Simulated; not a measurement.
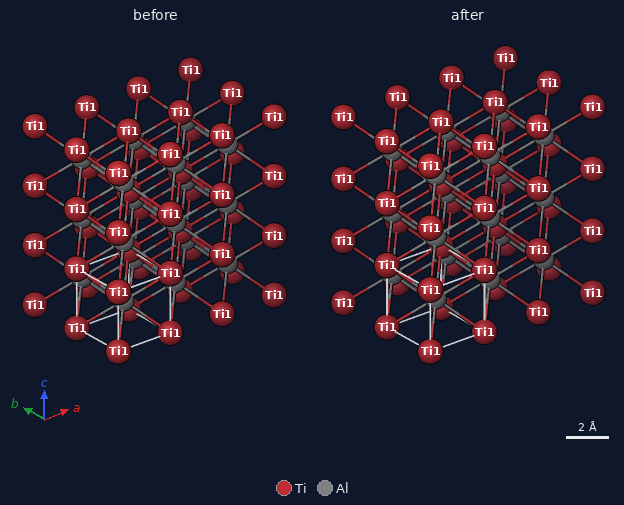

Left: a symmetric starting cell of TiAl. Right: the same structure after one change, at the same scale. A ball-and-stick model of the cell of the calculation, repeated 3 × 2 × 3 with one cell outlined, seen from a free direction.

All numbers below come from DFT PBE, scalar-relativistic, plane waves, PAW. Settings: plane-wave cutoff 420 eV; k-point mesh 14 × 14 × 14; occupations gaussian; smearing width 0.1 eV; no spin polarisation.

**What distinguishes the right structure from the left one?**

All lengths are scaled by +4.1 % (volume +12.9 %), the atoms keeping their fractional coordinates. No relaxation follows. The starting cell wasn't computed here and needn't be at equilibrium, so the pressure needn't be due to the change alone.

**And its effect?**

The pressure is −10.1 GPa (not all of it need come from the change, since the unchanged cell can be under pressure at this level too). All forces vanish by symmetry. Among the bonded contacts that change: Al–Ti 2.753 → 2.866 Å. The space group stays Pm-3m (No. 221).

Run time: the PBE single point behind this (2 atoms in its input) needed 3.7 s on one thread (processor not recorded). The program was a development build.
